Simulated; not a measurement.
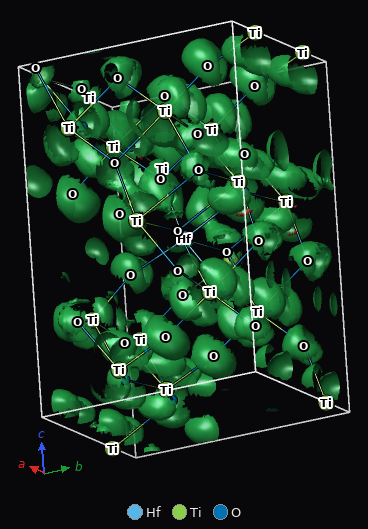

Hf on a titanium site in TiO2 (48-site supercell, charge −1 at the neutral defect's positions). Change of density from the neutral defect, for each electron added, positive where density is gained: green surfaces at +0.003 and red ones at −0.003 1/Å³, in the supercell (defect at the centre) seen at an oblique angle (the regions close to the nuclei are left out). Cores are masked to 1.0 Å (Hf), 1.0 Å (Ti) and 0.6 Å (O).

Host space group C2/m; k mesh 2×2×1, Gaussian smearing of 0.05 eV; spin-polarised; the charge is compensated by a uniform background, with no correction for the cell's size. The host cell comes from a database of computed structures, not from a measurement. Periodic copies of the defect are only 7.5 Å apart, so its states may overlap. The defect started at one place with small seeded moments; other sites and spin states weren't tried.

Method: DFT PBE, scalar-relativistic, plane waves, PAW.

In a PAW calculation such maps are meaningful between the atoms, not at the nuclei.

Does the defect hold the charge?

Answer. The map is the change of the whole density, so it holds the host's screening as well as the carrier: under 10 % of it stands above the even share that like atoms far from the site hold, and about 10 % lies on the seven atoms within 2.4 Å of the site, out of 48.
Shares are sums over atomic cells sized by the Bader volumes.
Neither charge state keeps a moment in this calculation; in the one with an odd electron count both spins share partly filled bands, which isn't shown to be the ground state.
The charged cell has no gap at its Fermi level and the moment changes by less than the charge: the charge is exchanged largely with partly filled bands or levels, so in this small cell it isn't a clean charge state of the defect, whatever the isolated defect does.

Run times: 5.1 min (charged defect), 14 s (perfect supercell) and 3.2 min (neutral defect), on 4 threads of Arm Neoverse V1, on a shared host.
